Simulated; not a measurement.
## AlCu$_{3}$: geometry relaxation

The run: geometry relaxation of AlCu$_{3}$ (Fm-3m, 4 atoms in the cell). Method and program: DFT, PBEsol, PAW with the program's default frozen-core files, scalar-relativistic, no spin polarisation.

The structure derives from a Materials Project entry. It belongs to a series of runs on one base structure; here: cell and atoms relaxed, PAW files. Figures and captions count atoms from 1; the log counts them from 0 in places.

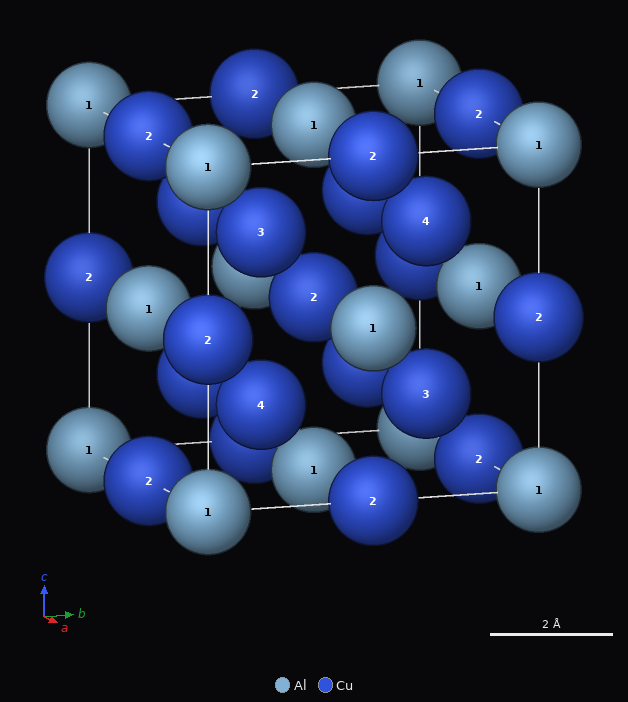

The input geometry (spheres-only view of the cell 4 times as large as that of the calculation, set on its symmetry axes, seen slightly off an axis; atoms are numbered from 1 in the order of the input).

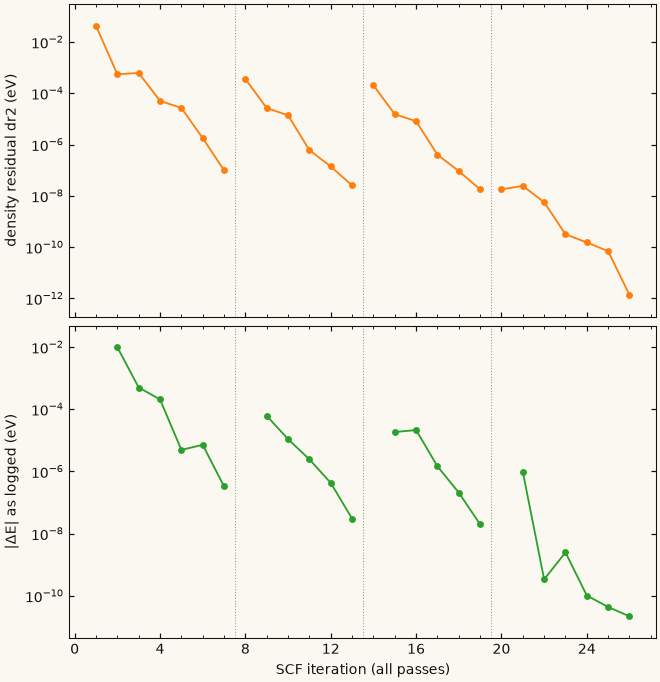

Convergence of the self-consistent field: density residual dr2 and size of the energy change against the SCF iteration. The dotted lines part the SCF passes of the relaxation: geometry steps, rejected trials and re-solves on a re-selected basis. The passes take 7, 6, 6 and 7 iterations.

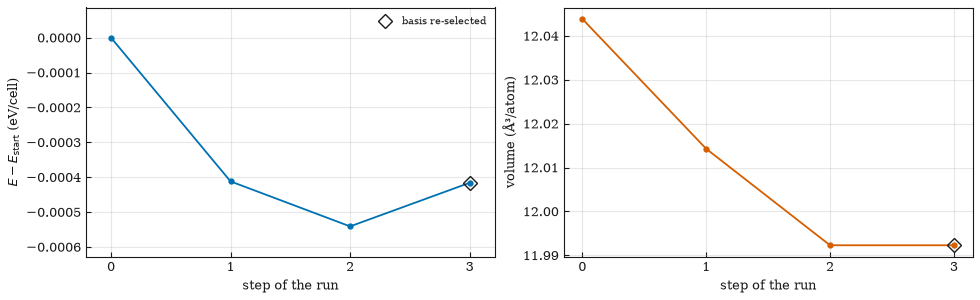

Progress of the relaxation, step by step (the first geometry is step 0 here and step 1 in the log). After 2 geometry steps the energy has fallen by 0.5 meV per cell of the calculation. All forces vanish by symmetry, so only the cell relaxes. Pressure: −0.64 GPa at the start and 0.00 GPa at the end. The atoms keep their places relative to the cell (all moves are under 0.005 Å). The volume changes by −0.4 %, with a = b = c 5.776 → 5.768 Å (−0.1 %). The space group stays Fm-3m (No. 225). A last SCF at the same geometry on a re-selected plane-wave basis shifts the energy by +0.1 meV per cell of the calculation.

These pictures come from the run below.

The input
```yaml
crystal:
  lattice:
    - [0.0, 2.888010988, 2.888010988]
    - [2.888010988, 0.0, 2.888010988]
    - [2.888010988, 2.888010988, 0.0]
  atoms:
    - { symbol: Al, position: [0.0, 0.0, 0.0] }
    - { symbol: Cu, position: [0.5, 0.5, 0.5] }
    - { symbol: Cu, position: [0.25, 0.25, 0.25] }
    - { symbol: Cu, position: [0.75, 0.75, 0.75] }
kpoints:
  mp_grid: { grid: [11, 11, 11] }
scf:
  occupations: { method: fermi_dirac, width: 0.05 }
hamiltonian:
  xc: pbesol
  pseudopotentials: { kind: paw }
output:
  forces: true
  stress: true
relax:
  f_tol: 0.005
  max_steps: 50
  cell: {}
```

Launch command:
```bash
dft run input.yaml --threads 1 --pin off --max-ram 3072MiB --backend cpu --events-out ev --progress --plain --runs-dir out
```

The program's output
```
Engine: dft, aarch64-unknown-linux-gnu
Pseudopotentials: kind: paw
Pseudopotential: Al, paw, valence charge 3, recommended cutoff 420 eV (normal), Al.paw
Pseudopotential: Cu, paw, valence charge 19, recommended cutoff 420 eV (normal), Cu.paw
Functional definition: PBEsol
  exchange = pbesol_x
  correlation = pbesol_c
Crystal: 4 atoms, lattice volume = 48.176 Å³
Basis set: ecut = 420 eV, 941 PW (Γ), exchange–correlation on 60×60×60 points (8 copies of the dense FFT grid, shifted against one another)
Bands: 36, of which v1, the nominal top of the filled ones, is band 30 counted from 1 (29 counted from 0)
Symmetry: 48 space group operations
Space group: Fm-3m (ITA 225), of the structure as read, at distance tolerance 3.6e-5 Å
k-points: 56 of 1331
Non-local potential: Al, projectors of the file, l = 0: 2, l = 1: 2, l = 2: 1
Non-local potential: Cu, projectors of the file, l = 0: 3, l = 1: 2, l = 2: 3, l = 3: 1
PAW form: soft (Blöchl's): semilocal exchange-correlation on the pseudo side does not see the compensation charge
PAW frozen core: Al, regenerated for the run's functional, and the local potential with it (the file was generated under x = pbe(κ = 0.804, μ = 0.2195149727645171), c = pbe(β = 0.06672455060314922))
PAW frozen core: Cu, regenerated for the run's functional, and the local potential with it (the file was generated under x = pbe(κ = 0.804, μ = 0.2195149727645171), c = pbe(β = 0.06672455060314922))
PAW one-centre angular grid: Al, 110 points (default); XC on 64 Gauss nodes
PAW one-centre angular grid: Cu, 590 points (default); XC on 64 Gauss nodes
Initial density: superposition of atomic densities (neutral atoms: chi_scale 0, normalization atom), corrected by the library's trained network
Initial wavefunctions: pseudopotential atomic-orbital guess
Functional: x = pbesol(κ = 0.804, μ = 0.12345679012345678), c = pbesol(β = 0.046)
SCF iter   1: F=—  HF=-20291.597709 eV  |F-HF|=—  |Δ(HF+E_count)|=         —  Δρ=1.33e-2  dr2=4.25e-2  ethr=1.77e-3  ⟨swp⟩=5.4  Hψ=6999  notcnv=0  defer=15
preconditioner: auto → Kerker (q_TF=auto, 2.830 Å⁻¹)  [metal: Δε(μ)=0.042 eV  Ē_g=8.846 eV  σ=0.050 eV  W_gap=0.20  n_scr=14 (ndim 8)  ℏωp=32.1 eV  f_vac=0.000  D(μ)=0.76/eV (n_scr^D=0)]
SCF iter   2: F=—  HF=-20291.587832 eV  |F-HF|=—  |Δ(HF+E_count)|=   9.88e-3  Δρ=9.66e-4  dr2=5.47e-4  ethr=7.08e-5  ⟨swp⟩=2.0  Hψ=3648  notcnv=0  defer=69
SCF iter   3: F=—  HF=-20291.587332 eV  |F-HF|=—  |Δ(HF+E_count)|=   5.00e-4  Δρ=1.40e-3  dr2=6.18e-4  ethr=9.11e-7  ⟨swp⟩=2.0  Hψ=3451  notcnv=0  defer=69
SCF iter   4: F=—  HF=-20291.587125 eV  |F-HF|=—  |Δ(HF+E_count)|=   2.07e-4  Δρ=3.09e-4  dr2=5.02e-5  ethr=9.11e-7  ⟨swp⟩=2.5  Hψ=2767  notcnv=0  defer=69
SCF iter   5: F=—  HF=-20291.587120 eV  |F-HF|=—  |Δ(HF+E_count)|=   4.92e-6  Δρ=2.33e-4  dr2=2.67e-5  ethr=8.37e-8  ⟨swp⟩=2.0  Hψ=3112  notcnv=0  defer=69
SCF iter   6: F=—  HF=-20291.587113 eV  |F-HF|=—  |Δ(HF+E_count)|=   7.17e-6  Δρ=5.47e-5  dr2=1.77e-6  ethr=4.46e-8  ⟨swp⟩=2.4  Hψ=2952  notcnv=0  defer=69
SCF iter   7: F=-20291.587113 eV  HF=-20291.587113 eV  |F-HF|=1.05e-7  |Δ(HF+E_count)|=   3.30e-7  Δρ=1.21e-5  dr2=9.91e-8  ethr=1.67e-10  ⟨swp⟩=3.0  Hψ=7776  notcnv=0
SCF 1 converged in 7 iterations: F = -20291.587113 eV  dr2 = 9.91e-8
  greatest PAW one-centre occupation: 1.000 electrons in one spin orbital (limit 2), on the Cu atom at site 1 (counted from 0), in its partial waves of l = 0
relax step   1: F+E_penalty+E_count = -20291.58711324 eV  Δ(F+E_penalty+E_count) = +0.000e0 eV  max|allowed force component| = 5.782e-18 eV/Å  Δτ_max = 0.0000 Å  P = -0.640 GPa  Ω = 48.176 Å³  (7 SCF iters, dr2 threshold 1.00e-7 eV, accepted)
Crystal: 4 atoms, lattice volume = 48.057 Å³
Initial density: handed on by an earlier stage of this run
Initial wavefunctions: those handed on with the density
iter 1 solved again at ethr=6.30e-7 eV; its pass at ethr=3.10e-3 eV (dr2=3.78e-4 eV) is discarded
SCF iter   1: F=—  HF=-20291.587599 eV  |F-HF|=—  |Δ(HF+E_count)|=         —  Δρ=1.02e-3  dr2=3.56e-4  ethr=6.30e-7  ⟨swp⟩=1.9  Hψ=7262  notcnv=0
preconditioner: auto → Kerker (q_TF=auto, 2.831 Å⁻¹)  [metal: Δε(μ)=0.039 eV  Ē_g=8.909 eV  σ=0.050 eV  W_gap=0.19  n_scr=14 (ndim 8)  ℏωp=32.1 eV  f_vac=0.000  D(μ)=0.76/eV (n_scr^D=0)]
SCF iter   2: F=—  HF=-20291.587538 eV  |F-HF|=—  |Δ(HF+E_count)|=   6.13e-5  Δρ=2.13e-4  dr2=2.64e-5  ethr=5.94e-7  ⟨swp⟩=2.5  Hψ=2863  notcnv=0
SCF iter   3: F=—  HF=-20291.587527 eV  |F-HF|=—  |Δ(HF+E_count)|=   1.09e-5  Δρ=1.60e-4  dr2=1.38e-5  ethr=4.40e-8  ⟨swp⟩=2.8  Hψ=3108  notcnv=0
SCF iter   4: F=—  HF=-20291.587524 eV  |F-HF|=—  |Δ(HF+E_count)|=   2.44e-6  Δρ=4.23e-5  dr2=6.03e-7  ethr=2.30e-8  ⟨swp⟩=2.4  Hψ=2807  notcnv=0
iter 5 did not close the SCF: its close was put off for the readings that it lacked (scf_convergence_deferred on its scf_iter line)
SCF iter   5: F=-20291.587525 eV  HF=-20291.587525 eV  |F-HF|=1.72e-7  |Δ(HF+E_count)|=   4.28e-7  Δρ=2.01e-5  dr2=1.39e-7  ethr=1.01e-9  ⟨swp⟩=2.0  Hψ=3049  notcnv=0
SCF iter   6: F=-20291.587525 eV  HF=-20291.587525 eV  |F-HF|=1.88e-8  |Δ(HF+E_count)|=   3.03e-8  Δρ=6.73e-6  dr2=2.56e-8  ethr=2.32e-10  ⟨swp⟩=2.0  Hψ=6282  notcnv=0
SCF 2 converged in 6 iterations: F = -20291.587525 eV  dr2 = 2.56e-8
relax step   2: F+E_penalty+E_count = -20291.58752467 eV  Δ(F+E_penalty+E_count) = -4.114e-4 eV  max|allowed force component| = 7.401e-17 eV/Å  Δτ_max = 0.0000 Å  P = -0.273 GPa  Ω = 48.057 Å³  energy of the carried Pulay correction = +7.355e-5 eV  (6 SCF iters, dr2 threshold 4.00e-7 eV, accepted)
Crystal: 4 atoms, lattice volume = 47.969 Å³
iter 1 solved again at ethr=3.59e-7 eV; its pass at ethr=3.10e-3 eV (dr2=2.15e-4 eV) is discarded
SCF iter   1: F=—  HF=-20291.587695 eV  |F-HF|=—  |Δ(HF+E_count)|=         —  Δρ=7.63e-4  dr2=2.03e-4  ethr=3.59e-7  ⟨swp⟩=1.5  Hψ=7132  notcnv=0
preconditioner: auto → Kerker (q_TF=auto, 2.832 Å⁻¹)  [metal: Δε(μ)=0.039 eV  Ē_g=8.924 eV  σ=0.050 eV  W_gap=0.19  n_scr=14 (ndim 8)  ℏωp=32.2 eV  f_vac=0.000  D(μ)=0.76/eV (n_scr^D=0)]
SCF iter   2: F=—  HF=-20291.587676 eV  |F-HF|=—  |Δ(HF+E_count)|=   1.85e-5  Δρ=1.59e-4  dr2=1.52e-5  ethr=3.38e-7  ⟨swp⟩=2.5  Hψ=2825  notcnv=0
SCF iter   3: F=—  HF=-20291.587655 eV  |F-HF|=—  |Δ(HF+E_count)|=   2.14e-5  Δρ=1.20e-4  dr2=8.11e-6  ethr=2.54e-8  ⟨swp⟩=2.8  Hψ=3104  notcnv=0
SCF iter   4: F=—  HF=-20291.587654 eV  |F-HF|=—  |Δ(HF+E_count)|=   1.46e-6  Δρ=3.26e-5  dr2=4.00e-7  ethr=1.35e-8  ⟨swp⟩=2.3  Hψ=2779  notcnv=0
iter 5 did not close the SCF: its close was put off for the readings that it lacked (scf_convergence_deferred on its scf_iter line)
SCF iter   5: F=-20291.587654 eV  HF=-20291.587654 eV  |F-HF|=1.11e-7  |Δ(HF+E_count)|=   2.08e-7  Δρ=1.61e-5  dr2=9.24e-8  ethr=6.67e-10  ⟨swp⟩=2.0  Hψ=3002  notcnv=0
SCF iter   6: F=-20291.587654 eV  HF=-20291.587654 eV  |F-HF|=1.34e-8  |Δ(HF+E_count)|=   1.99e-8  Δρ=5.60e-6  dr2=1.78e-8  ethr=1.54e-10  ⟨swp⟩=2.1  Hψ=6424  notcnv=0
SCF 3 converged in 6 iterations: F = -20291.587654 eV  dr2 = 1.78e-8
relax step   3: F+E_penalty+E_count = -20291.58765375 eV  Δ(F+E_penalty+E_count) = -1.291e-4 eV  max|allowed force component| = 9.657e-17 eV/Å  Δτ_max = 0.0000 Å  P = +0.003 GPa  Ω = 47.969 Å³  energy of the carried Pulay correction = +1.283e-4 eV  (6 SCF iters, dr2 threshold 1.87e-7 eV, accepted)
Initial wavefunctions: pseudopotential atomic-orbital guess (no wavefunctions were taken with the density)
iter 1 solved again at ethr=3.58e-9 eV; its pass at ethr=3.10e-3 eV (dr2=2.15e-6 eV) is discarded
SCF iter   1: F=—  HF=-20291.587530 eV  |F-HF|=—  |Δ(HF+E_count)|=         —  Δρ=9.17e-6  dr2=1.79e-8  ethr=3.58e-9  ⟨swp⟩=3.9  Hψ=13007  notcnv=0
preconditioner: auto → Kerker (q_TF=auto, 2.832 Å⁻¹)  [metal: Δε(μ)=0.039 eV  Ē_g=8.929 eV  σ=0.050 eV  W_gap=0.19  n_scr=14 (ndim 8)  ℏωp=32.2 eV  f_vac=0.000  D(μ)=0.75/eV (n_scr^D=0)]
SCF iter   2: F=—  HF=-20291.587529 eV  |F-HF|=—  |Δ(HF+E_count)|=   9.79e-7  Δρ=7.52e-6  dr2=2.43e-8  ethr=2.99e-11  ⟨swp⟩=2.0  Hψ=3096  notcnv=0
SCF iter   3: F=—  HF=-20291.587529 eV  |F-HF|=—  |Δ(HF+E_count)|=  3.38e-10  Δρ=2.96e-6  dr2=5.64e-9  ethr=2.99e-11  ⟨swp⟩=2.0  Hψ=2982  notcnv=0
SCF iter   4: F=—  HF=-20291.587529 eV  |F-HF|=—  |Δ(HF+E_count)|=   2.48e-9  Δρ=7.08e-7  dr2=3.16e-10  ethr=9.39e-12  ⟨swp⟩=2.0  Hψ=3009  notcnv=0
SCF iter   5: F=—  HF=-20291.587529 eV  |F-HF|=—  |Δ(HF+E_count)|=  1.02e-10  Δρ=4.34e-7  dr2=1.52e-10  ethr=1.00e-12  ⟨swp⟩=2.9  Hψ=3845  notcnv=0
SCF iter   6: F=—  HF=-20291.587529 eV  |F-HF|=—  |Δ(HF+E_count)|=  4.37e-11  Δρ=4.43e-7  dr2=6.94e-11  ethr=1.00e-12  ⟨swp⟩=1.3  Hψ=2164  notcnv=0
SCF iter   7: F=-20291.587529 eV  HF=-20291.587529 eV  |F-HF|=3.64e-12  |Δ(HF+E_count)|=  2.18e-11  Δρ=6.92e-8  dr2=1.36e-12  ethr=1.00e-12  ⟨swp⟩=4.0  Hψ=6414  notcnv=0
SCF 4 converged in 7 iterations: F = -20291.587529 eV  dr2 = 1.36e-12
relax step   4: F+E_penalty+E_count = -20291.58752902 eV  Δ(F+E_penalty+E_count) = +1.247e-4 eV  max|allowed force component| = 9.599e-17 eV/Å  Δτ_max = 0.0000 Å  P = +0.004 GPa  Ω = 47.969 Å³  stress off target by 3.63e-3 GPa  SCF on the basis re-selected at this cell (its energy is not comparable with the rows above)  (7 SCF iters)
basis re-selected at this cell: Δ(F+E_penalty+E_count) = +1.247e-4 eV, ΔP = +0.001 GPa vs the last step (what re-selecting the basis moved, of the pressure what is left beyond the Pulay correction that the steps carried, after the strain that the cell walked since its last selection, with what the two solves' SCF thresholds leave and, on support functions, any second-order correction that the steps lacked; it is no measure of the basis error at this ecutwfc). This SCF's stress stands 3.63e-3 GPa from its target on what of the cell is left free (relax.cell.stress_tol is 5.00e-2 GPa) and its largest allowed force component is 9.60e-17 eV/Å (relax.f_tol is 5.00e-3 eV/Å): within both
SCF converged after 7 iterations
Free energy (F): -20291.587529 eV
Harris-Foulkes:  -20291.587529 eV  (|F-HF|=3.64e-12)
Internal energy: -20291.581077 eV  (E = F + TS)
E sigma→0 (E₀):  -20291.584303 eV
Entropy (-TS):   -0.006452 eV (-1.613 meV/atom)
Fermi energy:    15.428280 eV
--- Per-component energies (eV) ---
  E_band       = -1153.145000
  E_kinetic    = 926.474162
  E_local      = -13863.552737  (includes V_loc(G=0)·N_el)
  E_nonlocal   = 1181.611791
  E_hartree    = 6164.020841
  E_xc         = -308.955541
  E_vxc        = -378.607367  (∫ρ·V_xc dr)
  E_paw        = -5331.097518  (= ΣΔE_a)
  E_vpaw       = -1347.113266  (= ΣTr[D̂ρ^β])
  E_aug_tail   = 0.000785  (compensation charges beyond the density's cutoff)
  E_ewald      = -9060.720606
  E_core_change = 0.637746  (= ΣΔE_core)
  E_smearing   = -0.006452  (= −TS)
  E_closure    = -0.000000  (closes the sum)
  Σ components = -20291.587529   (vs F -20291.587529, Δ=0.00e0)
--- Forces (eV/Å), atoms counted from 1 ---
  atom   1  Al     0.00000000     0.00000000     0.00000000
  atom   2  Cu     0.00000000     0.00000000     0.00000000
  atom   3  Cu    -0.00000000    -0.00000000    -0.00000000
  atom   4  Cu     0.00000000     0.00000000     0.00000000
  max |Σ_I F_I| component: 9.25e-18 eV/Å
--- Stress (GPa, compression-positive) ---
        0.003626       0.000000       0.000000
        0.000000       0.003626       0.000000
        0.000000       0.000000       0.003626
  P = ⅓ Tr σ = 0.0036 GPa (0.036 kbar)
--- Relaxed structure (3 steps of the walk, 3 accepted, 1 SCFs on fresh bases) ---
  F+E_penalty+E_count = -20291.58752902 eV   max|allowed force component| = 9.599e-17 eV/Å   (the final SCF, on the basis selected at the relaxed cell)
  cell:  # Å, volume = 47.9691 Å³
    - [4.680626662835192e-34, 2.8838809489962243, 2.8838809489962243]
    - [2.8838809489962243, 2.961684994120562e-34, 2.8838809489962243]
    - [2.8838809489962243, 2.8838809489962243, 6.878005852021417e-34]
  atoms:
    - { symbol: Al, position: [5.2967595629870574e-36, -1.641127143286154e-35, 4.34160619916973e-37] }
    - { symbol: Cu, position: [0.5, 0.5, 0.5] }
    - { symbol: Cu, position: [0.25, 0.25, 0.25] }
    - { symbol: Cu, position: [0.7500000000000001, 0.7500000000000001, 0.7500000000000001] }
```

Trajectory as extended XYZ (Å, eV, eV/Å), 4 frames, from step=1 to step=4
```
4
Lattice="0.0000 2.8880 2.8880 2.8880 0.0000 2.8880 2.8880 2.8880 0.0000" Properties=species:S:1:pos:R:3:forces:R:3 step=1 energy=-20291.58711 pressure_GPa=-0.64
Al    0.0000    0.0000    0.0000    0.0000   0.0000   0.0000
Cu    2.8880    2.8880    2.8880    0.0000   0.0000   0.0000
Cu    1.4440    1.4440    1.4440    0.0000   0.0000   0.0000
Cu    4.3320    4.3320    4.3320    0.0000   0.0000   0.0000
4
Lattice="0.0000 2.8856 2.8856 2.8856 0.0000 2.8856 2.8856 2.8856 0.0000" Properties=species:S:1:pos:R:3:forces:R:3 step=2 energy=-20291.58752 pressure_GPa=-0.27
Al    0.0000    0.0000    0.0000    0.0000   0.0000   0.0000
Cu    2.8856    2.8856    2.8856    0.0000   0.0000   0.0000
Cu    1.4428    1.4428    1.4428    0.0000   0.0000   0.0000
Cu    4.3285    4.3285    4.3285    0.0000   0.0000   0.0000
4
Lattice="0.0000 2.8839 2.8839 2.8839 0.0000 2.8839 2.8839 2.8839 0.0000" Properties=species:S:1:pos:R:3:forces:R:3 step=3 energy=-20291.58765 pressure_GPa=0.00
Al    0.0000    0.0000    0.0000    0.0000   0.0000   0.0000
Cu    2.8839    2.8839    2.8839    0.0000   0.0000   0.0000
Cu    1.4419    1.4419    1.4419    0.0000   0.0000   0.0000
Cu    4.3258    4.3258    4.3258    0.0000   0.0000   0.0000
4
Lattice="0.0000 2.8839 2.8839 2.8839 0.0000 2.8839 2.8839 2.8839 0.0000" Properties=species:S:1:pos:R:3:forces:R:3 step=4 energy=-20291.58753 pressure_GPa=0.00
Al    0.0000    0.0000    0.0000    0.0000   0.0000   0.0000
Cu    2.8839    2.8839    2.8839    0.0000   0.0000   0.0000
Cu    1.4419    1.4419    1.4419    0.0000   0.0000   0.0000
Cu    4.3258    4.3258    4.3258    0.0000   0.0000   0.0000
```

Key numbers

```json
{"quantity": "outcome", "value": "converged"}
{"quantity": "space group (tolerance 0.01 Å)", "value": "Fm-3m (225)"}
{"quantity": "electrons treated", "value": "60"}
{"quantity": "free energy", "value": "−20291.5875 eV"}
{"quantity": "Fermi energy", "value": "15.428 eV"}
{"quantity": "pressure", "value": "0.00 GPa"}
{"quantity": "final volume", "value": "47.97 Å³"}
{"quantity": "largest force (length of the vector) at the end", "value": "under 0.001 eV/Å"}
{"quantity": "final cell", "value": "a = 4.078 Å, b = 4.078 Å, c = 4.078 Å, α = 60.00°, β = 60.00°, γ = 60.00°"}
{"quantity": "hardware", "value": "1 thread of Arm Neoverse V2, 24 GiB of memory available, shared host"}
{"quantity": "wall time", "value": "16 s"}
{"quantity": "peak memory", "value": "0.37 GiB"}
```
